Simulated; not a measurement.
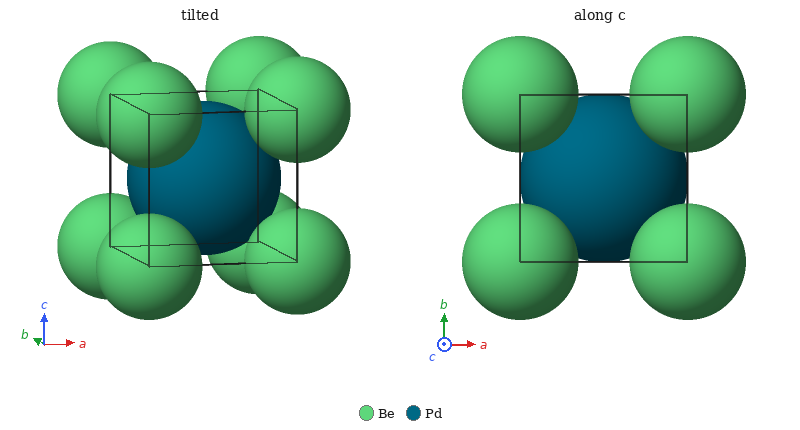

Space-filling drawing of the structure, looking slightly off an axis and along the c axis. Lines trace the edges of the conventional unit cell.

The cell is given by a = 2.76 Å, b = 2.76 Å, c = 2.76 Å, α = 90.00°, β = 90.00°, γ = 90.00°.

The composition is BePd.

> Determine the space group.

Pm-3m (No. 221), with Be on 1a and Pd on 1b.

> To which structure type does it belong?

Caesium chloride (CsCl, B2) type.

The cell started as a structure as deposited in the Crystallography Open Database. The cell was then strained or its atoms displaced on purpose. A calculation with the program used it as input.

At this level of theory the cell isn't at rest (compressed, at 8 GPa), so its distances can differ from those at equilibrium, the more so the softer the solid.

Timing: the PBEsol single point behind this (2 atoms in its input) took 3.1 s on one thread (processor not recorded). The program was a development build.
